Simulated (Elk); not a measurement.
**Single-point calculation, with input and output: ZnPt (part 1 of 2)**

System: ZnPt (P4/mmm, 4 atoms in the cell).
Method: DFT, LDA (Perdew-Wang), all-electron APW+lo, core hole, Dirac cores, scalar-relativistic bands, no spin polarisation (Elk 11.2.3 (patched build)).

The structure derives from an entry of the Crystallography Open Database. It belongs to a series of runs on one base structure; here: hole of 1 electron in 4f7/2 of atom 3 (Pt); settings varied at random: epspot 1e-07, nempty 12.

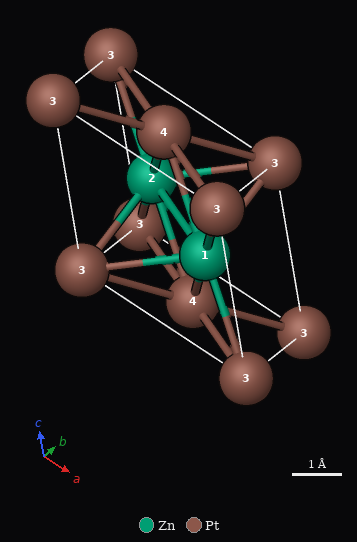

Fig. 1: The structure (ball-and-stick view of the reduced cell, seen slightly off an axis; atoms are numbered from 1 in the order of the input). Near neighbours in the crystal (not all of them lie inside the picture): Zn has 8 Pt at 2.68 Å and 4 Zn at 2.86 Å; Pt has 4 Pt at 2.86 Å and 8 Zn at 2.68 Å.

**Input file (elk.in)**
```
tasks
  0

xctype
  3

rgkmax
  7.0

gmaxvr
  12.0

lmaxapw
  8

lmaxo
  6

lmaxi
  3

nrmtscf
  1.5

nempty
  12

epspot
  1e-07

epsengy
  1e-05

maxscl
  120

lradstp
  4

swidth
  0.003

sppath
  './'

avec
  0.00000000000 5.41217562093 6.63293869744
  5.41217562093 0.00000000000 6.63293869744
  5.41217562093 5.41217562093 0.00000000000

atoms
  3
  'Zn.in'
  2
  0.250000000000 0.250000000000 0.250000000000   0.000 0.000 0.000
  0.750000000000 0.750000000000 0.750000000000   0.000 0.000 0.000
  'Pt_h1.in'
  1
  0.000000000000 0.000000000000 0.000000000000   0.000 0.000 0.000
  'Pt.in'
  1
  0.500000000000 0.500000000000 0.500000000000   0.000 0.000 0.000

ngridk
  7 7 7
```

Machine: 1 thread of Intel Xeon @ 2.90GHz (Ice Lake), 64 GiB of memory available, shared host.

Command:
```bash
OMP_NUM_THREADS=1 elk
```

**Standard output**
```
┌─────────────────────────────────┐
│ Elk code version 11.2.3 started │
└─────────────────────────────────┘

┌──────────────────┐
│ Current task : 0 │
└──────────────────┘

Warning(gndstate): the lowest level lies among the core levels :   -2.599185473      -2.066801360
 is it the species file's wish, or a core state in the basis a second time?

Warning(gndstate): core states of species 1 leak from the muffin-tin :   0.2779922746E-03

Warning(gndstate): core states of species 2 leak from the muffin-tin :   0.5266740148E-03

Warning(gndstate): core states of species 3 leak from the muffin-tin :   0.7817925620E-03

Warning(gndstate): degenerate sets left as the solver has them : 8

┌──────────────────┐
│ Elk code stopped │
└──────────────────┘
```

**INFO.OUT (set-up, first and last loops)**
```
┌─────────────────────────┐
│ Elk code version 11.2.3 │
└─────────────────────────┘

All units are atomic (Hartree, Bohr, etc.)

┌─────────────────────────────────────────────────┐
│ Ground-state run starting from atomic densities │
└─────────────────────────────────────────────────┘

Lattice vectors :
   0.000000000       5.412175621       6.632938697
   5.412175621       0.000000000       6.632938697
   5.412175621       5.412175621       0.000000000

Reciprocal lattice vectors :
 -0.5804676111      0.5804676111      0.4736351106
  0.5804676111     -0.5804676111      0.4736351106
  0.5804676111      0.5804676111     -0.4736351106

Unit cell volume      :    388.5793706
Brillouin zone volume :   0.6383514726

Muffin-tin inner radius fraction :   0.1000000000E-01

Nuclei treated as point charges

Species : 1 (Zn)
 parameters loaded from : Zn.in
 name : zinc
 nuclear charge    :   -30.00000000
 electronic charge :    30.00000000
 atomic mass :    119233.3130
 muffin-tin radius :    2.200000000
 number of radial points in muffin-tin :    749
 inner part over the whole radius :   0.9801724905E-02
 number on inner part of muffin-tin    :    533
 approximate nuclear radius :   0.7484757725E-04
 number of mesh points to nuclear radius :    269
 atomic positions (lattice), magnetic fields (Cartesian) :
  1 :   0.25000000  0.25000000  0.25000000    0.00000000  0.00000000  0.00000000
  2 :  -0.25000000 -0.25000000 -0.25000000    0.00000000  0.00000000  0.00000000

Species : 2 (Pt_h1)
 parameters loaded from : Pt_h1.in
 name : platinum
 nuclear charge    :   -78.00000000
 electronic charge :    78.00000000
 atomic mass :    355605.4401
 muffin-tin radius :    2.570000000
 number of radial points in muffin-tin :   1049
 inner part over the whole radius :   0.9665935492E-02
 number on inner part of muffin-tin    :    757
 approximate nuclear radius :   0.1029052813E-03
 number of mesh points to nuclear radius :    412
 atomic positions (lattice), magnetic fields (Cartesian) :
  1 :   0.00000000  0.00000000  0.00000000    0.00000000  0.00000000  0.00000000

Species : 3 (Pt)
 parameters loaded from : Pt.in
 name : platinum
 nuclear charge    :   -78.00000000
 electronic charge :    78.00000000
 atomic mass :    355605.4401
 muffin-tin radius :    2.570000000
 number of radial points in muffin-tin :   1049
 inner part over the whole radius :   0.9665935492E-02
 number on inner part of muffin-tin    :    757
 approximate nuclear radius :   0.1029052813E-03
 number of mesh points to nuclear radius :    412
 atomic positions (lattice), magnetic fields (Cartesian) :
  1 :   0.50000000  0.50000000  0.50000000    0.00000000  0.00000000  0.00000000

Total number of atoms per unit cell :    4
Total muffin-tin volume :    231.4104940
 ratio of muffin-tin to unit cell volume :   0.5955295404

Spin treatment :
 spin-unpolarised

Number of Bravais lattice symmetries :   16
Number of crystal symmetries         :   16
Crystal has inversion symmetry
Real symmetric eigensolver will be used

k-point grid :      7     7     7
k-point offset :    0.000000000       0.000000000       0.000000000
k-point set is reduced with full crystal symmetry group
Total number of k-points :       40

Muffin-tin radius times maximum |G+k| :    7.000000000
 using average radius
Maximum |G+k| for APW functions       :    2.935010482
Maximum (1/2)|G+k|²                   :    4.307143265
Maximum |G| for potential and density :    12.00000000
Constant for pseudocharge density :    8
 order of it for each species :   15  15  15
 order of it for pair densities of each species (exact exchange by exxq0 0: 15) :    8  11  11
Radial integration step length :    4

G-vector grid sizes :     35    35    30
Number of G-vectors :    11501

Maximum angular momentum used for
 APW functions            :    8
 outer part of muffin-tin :    6
 inner part of muffin-tin :    3

Total nuclear charge    :   -216.0000000
Total core charge       :    147.0000000
Total valence charge    :    69.00000000
Total excess charge     :    0.000000000
Total electronic charge :    216.0000000

Effective Wigner radius, rₛ :   0.7544766324

Number of empty states         :     48
Total number of valence states :     83
Total number of core states    :    148

Third-order local-orbitals added for an l without core states : T
Total number of local-orbitals :     92

Exchange-correlation functional :      3     0     0
 Perdew-Wang/Ceperley-Alder, Phys. Rev. B 45, 13244 (1992)
 gradient requirement :    0
 local density approximation (LDA)

Smearing type :    3
 Fermi-Dirac
Smearing width :   0.3000000000E-02
Effective electronic temperature (K) :    947.3250744

Mixing type :    3
 Broyden mixing, J. Phys. A: Math. Gen. 17, L317 (1984)

Kohn-Sham potential initialised from atomic data

┌──────────────────────────────┐
│ Self-consistent loop started │
└──────────────────────────────┘

┌─────────────────┐
│ Loop number : 1 │
└─────────────────┘

Energies :
 Fermi                       :     0.21717546213002
 sum of occupied eigenvalues :     -24746.982842499
 electron kinetic            :      45815.739012123
 core electron kinetic       :      45057.852803415
 Coulomb                     :     -85443.520829031
 Coulomb potential           :     -69477.128407114
 nuclear-nuclear             :     -4052.5826173667
 electron-nuclear            :     -93408.376949571
 Hartree                     :      12017.438737907
 Madelung                    :     -50704.956625474
 xc potential                :     -1085.5934475075
 exchange                    :     -808.47189262490
 correlation                 :     -21.628050425644
 electron entropic           :    -0.12171099318521E-02
 total energy                :     -40457.882977069

Charges :
 core                        :    147.0000000
 valence                     :    69.00000000
 interstitial                :    5.642546882
 muffin-tins (core leakage)
  species : 1 (Zn)
   atom 1                    :    28.58192972     (  0.2933302531E-03)
   atom 2                    :    28.58192972     (  0.2933302531E-03)
  species : 2 (Pt_h1)
   atom 1                    :    76.36786284     (  0.5880560990E-03)
  species : 3 (Pt)
   atom 1                    :    76.82573084     (  0.8559887012E-03)
 total in muffin-tins        :    210.3574531
 total calculated charge     :    215.9966085
 total charge                :    216.0000000
 error                       :   0.3391539269E-02

┌─────────────────┐
│ Loop number : 2 │
└─────────────────┘

Energies :
 Fermi                       :     0.21794004783159
 sum of occupied eigenvalues :     -24747.116417165
 electron kinetic            :      45816.015811395
 core electron kinetic       :      45058.307559970
 Coulomb                     :     -85444.075079384
 Coulomb potential           :     -69476.682209536
 nuclear-nuclear             :     -4052.5826173667
 electron-nuclear            :     -93409.945962281
 Hartree                     :      12018.453500264
 Madelung                    :     -50705.733974616
 xc potential                :     -1086.4500190247
 exchange                    :     -808.50212870545
 correlation                 :     -21.628796540519
 electron entropic           :    -0.12304205440170E-02
 total energy                :     -40458.191423655

Charges :
 core                        :    147.0000000
 valence                     :    69.00000000
 interstitial                :    5.631908194
 muffin-tins (core leakage)
  species : 1 (Zn)
   atom 1                    :    28.58120629     (  0.2929749728E-03)
   atom 2                    :    28.58120629     (  0.2929749728E-03)
  species : 2 (Pt_h1)
   atom 1                    :    76.38218191     (  0.5861434144E-03)
  species : 3 (Pt)
   atom 1                    :    76.82349732     (  0.8545356406E-03)
 total in muffin-tins        :    210.3680918
 total calculated charge     :    215.9966128
 total charge                :    216.0000000
 error                       :   0.3387183346E-02

RMS change in Kohn-Sham potential (target) :   0.1334256839     (  0.1000000000E-06)
Absolute change in total energy (target)   :   0.3084465859     (  0.1000000000E-04)

[... loops left out ...]

┌──────────────────┐
│ Loop number : 18 │
└──────────────────┘

Energies :
 Fermi                       :     0.34801138333603
 sum of occupied eigenvalues :     -24728.964809160
 electron kinetic            :      45834.676671156
 core electron kinetic       :      45061.664039355
 Coulomb                     :     -85460.719856473
 Coulomb potential           :     -69460.700600482
 nuclear-nuclear             :     -4052.5826173667
 electron-nuclear            :     -93459.819968168
 Hartree                     :      12051.682729062
 Madelung                    :     -50730.369556232
 xc potential                :     -1102.9408798342
 exchange                    :     -809.50030264488
 correlation                 :     -21.654917203114
 electron entropic           :    -0.14982063031287E-02
 total energy                :     -40457.199903371

Charges :
 core                        :    147.0000000
 valence                     :    69.00000000
 interstitial                :    5.251335303
 muffin-tins (core leakage)
  species : 1 (Zn)
   atom 1                    :    28.58767110     (  0.2779922756E-03)
   atom 2                    :    28.58767110     (  0.2779922756E-03)
  species : 2 (Pt_h1)
   atom 1                    :    76.75040190     (  0.5266740116E-03)
  species : 3 (Pt)
   atom 1                    :    76.82292059     (  0.7817925633E-03)
 total in muffin-tins        :    210.7486647
 total calculated charge     :    215.9968023
 total charge                :    216.0000000
 error                       :   0.3197661314E-02
```

Cost: the Elk run behind this (4 atoms in its input) took 37 s of wall time on one thread of Intel Xeon Platinum 8375C (Ice Lake). The machine was shared with other jobs.
